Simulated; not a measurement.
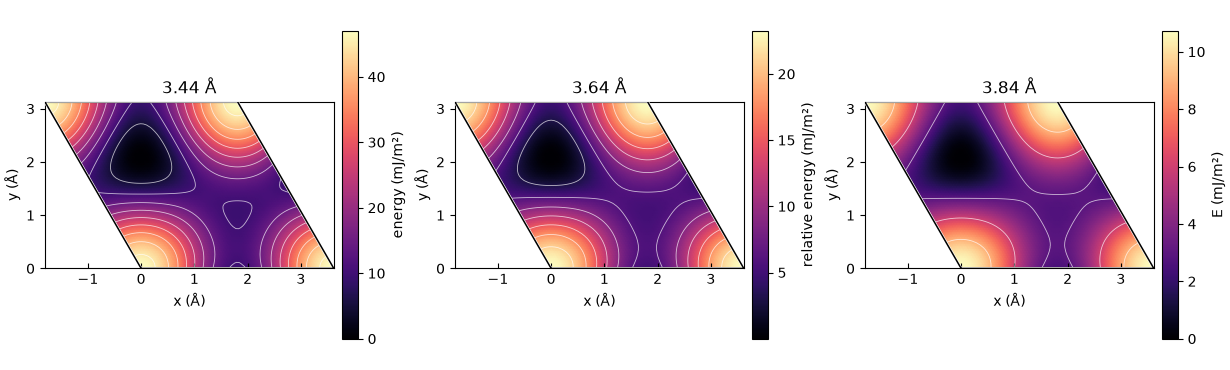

Three maps of one series, each from its own lowest grid point and on its own colour scale; the layer distance changes from map to map. A bilayer of two HfS₂ sheets (1T type) (6 atoms in the cell). The upper layer of a bilayer is slid over the lower one; relaxed at each slide: nothing; the origin of the map has S4 above S3. Places are given modulo a cell vector. The map is drawn in real space over the plane of the slide. Grid: 6 × 6 points. Energies: mJ/m², counted from the lowest grid point. At a held distance the lowest stacking need not be the one that binds best once the distance relaxes. Method: DFT PBE+D3(BJ), scalar-relativistic, plane waves, PAW. Settings: cutoff 420 eV, k-mesh 9×9×1, gaussian smearing 0.05 eV, no spin polarisation.

The picture shows a smooth colour map with a few white contour lines, the outline of one cell of the plane. Between grid points the surface is interpolated.

The span runs from the lowest to the highest grid point.

| layer distance | lowest grid point | span (mJ/m²) |
| --- | --- | --- |
| 3.44 Å | S above S of a deeper plane, the Hf behind them above Hf | 47 |
| 3.64 Å | S above S of a deeper plane, the Hf behind them above Hf | 23 |
| 3.84 Å | S above S of a deeper plane, the Hf behind them above Hf | 11 |

### One more map of the series was computed, for the layer distance 3.24 Å. What do you expect for it?

A straight line of ln(span) against the layer distance through the 3 maps has the slope −3.7 per Å (a decay length of 0.27 Å) and gives 99.4 mJ/m² at 3.24 Å. The computed span is 90.6 mJ/m², below the fit by 9 %. The lowest grid point is S above S of a deeper plane, the Hf behind them above Hf, as for 3.44 Å, 3.64 Å and 3.84 Å.

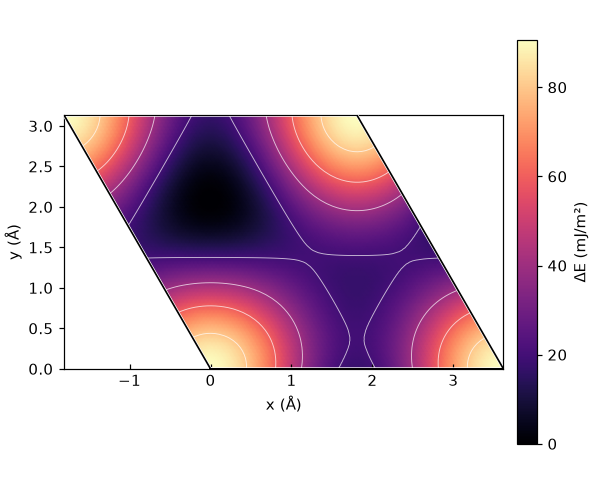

The map for 3.24 Å.

PAW datasets: the set soft_1.

Timing: 4 timed runs behind this (inputs of 6 atoms) took 4.1 to 7.8 min of wall time each, on one thread of various Arm Neoverse and Intel Xeon processors. Launch command: `dft run input.yaml --threads 1 --pin off --max-ram 3072MiB --backend cpu --events-out ev --progress --plain --runs-dir out`. The hosts were shared with other jobs. The program was a development build.
